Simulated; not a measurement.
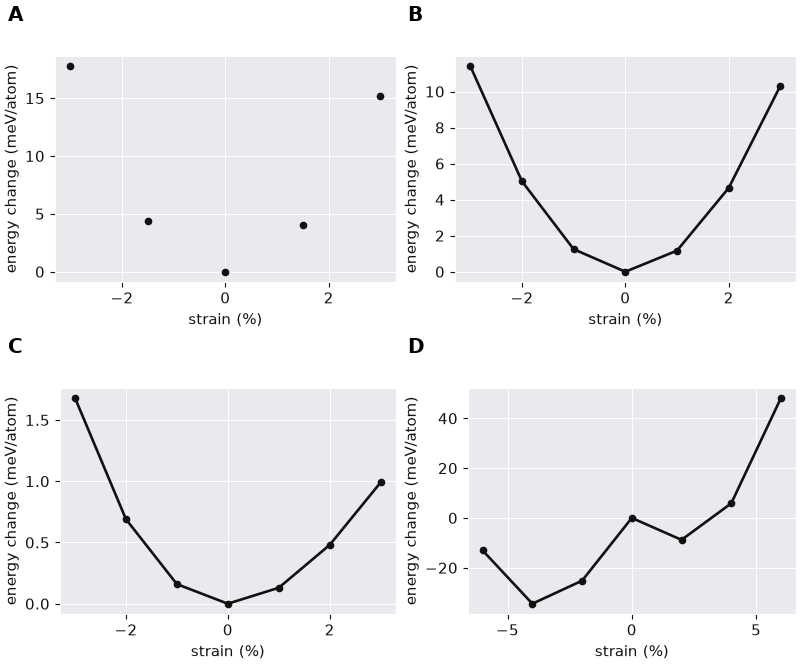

Each panel shows the energy change against strain for one of these solids: SiGe, P6_3mc (No. 186), 21.2 Å³/atom, strain kind uniaxial c; TaRu, Pm-3m (No. 221), 15.5 Å³/atom, strain kind biaxial ab; TiSi, Cmmm (No. 65), 14.1 Å³/atom, strain kind biaxial ab; ZrS₂, P-3m1 (No. 164), 22.4 Å³/atom, strain kind clamped c.

Calculation: energy, stress and cell of a relaxed crystal along a series of strains, atoms and what the cell freedom names relaxed within the symmetry; stress is positive in compression; plane waves with PAW datasets, Γ-centred k mesh; energies extrapolated to zero smearing. Level: PBEsol, no spin polarisation.

Q: Match the panels to the solids.

A: A is TiSi (energy change from 0.00 meV/atom to 17.78 meV/atom); B is SiGe (energy change from 0.00 meV/atom to 11.42 meV/atom); C is ZrS₂ (energy change from 0.00 meV/atom to 1.68 meV/atom); D is TaRu (energy change from −34.44 meV/atom to 48.19 meV/atom).

For SiGe, limits of the calculation: a crossing between the sampled k points may be missed.

For TaRu, limits of the calculation: given cell is unstable to this strain.

For TiSi, limits of the calculation: given cell holds a small stress on this mesh.

For ZrS₂, limits of the calculation: a crossing between the sampled k points may be missed.

Wall-clock times: PBEsol single point (4 runs, 2 to 4 atoms), 2.2 to 8.1 s each on 1 to 2 threads; PBEsol relaxation (6 runs, 3 atoms), 14 to 22 s each on one thread; PBEsol cell relaxation (16 runs, 2 to 4 atoms), 28 to 47 s each on 1 to 2 threads. They ran on various AMD EPYC and Intel Xeon processors. This isn't a like-for-like benchmark. The hosts were shared, so the times are rough. The program was a development build.
